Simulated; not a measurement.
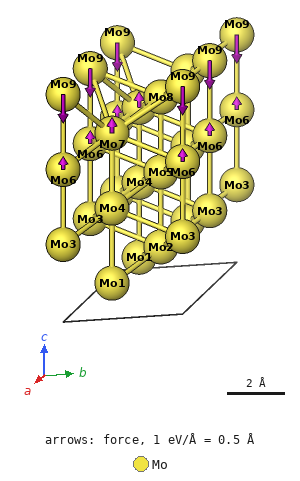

Starting geometry of a slab of composition Mo (cut from the Im-3m phase) with the computed forces as purple arrows. A ball-and-stick model of the 2 × 1 repeat of the cell, outlined in the plane, without the vacuum, seen slightly off an axis.

Case: clean slab, lower half held. The slab is the (1 1 1) face of Mo. 4 atoms are held fixed.

Method: DFT PBEsol, scalar-relativistic, plane waves, PAW. Set-up: plane-wave cutoff 420 eV; k-point mesh 9 × 9 × 1; occupations gaussian; smearing width 0.1 eV; no spin polarisation; dipole correction; atoms relaxed in a fixed cell; force threshold 0.03 eV/Å; at most 70 steps.

Q: Is this structure relaxed? If not, where do the atoms go?

A: It isn't relaxed: the largest force vector, on Mo9, is 2.12 eV/Å. The atoms end up moving mostly along the starting forces (cosine between the two patterns 0.91). The atom that moves furthest is Mo9 (0.25 Å along the normal (−c)). The cell doesn't change. Near-neighbour distances that change, for instance: Mo6–Mo9 2.710 → 2.452 Å, Mo7–Mo9 3.129 → 2.922 Å, Mo4–Mo7 2.710 → 2.847 Å, Mo5–Mo8 2.710 → 2.625 Å. The energy falls by 0.396 eV per cell of the calculation in 4 geometry steps. The largest force component left free by the constraints goes from 2.1 to 0.021 eV/Å.

Timing: a run of the PBEsol relaxation behind this (9 atoms in its input) took 58 s of wall time on 2 threads of Intel Xeon 6975P-C (Granite Rapids), with a peak memory of 0.87 GiB. Command: `dft run input.yaml --threads 2 --pin off --max-ram 5120MiB --backend cpu --events-out ev --progress --plain --runs-dir out`. The host was shared with other jobs. The program was a development build.
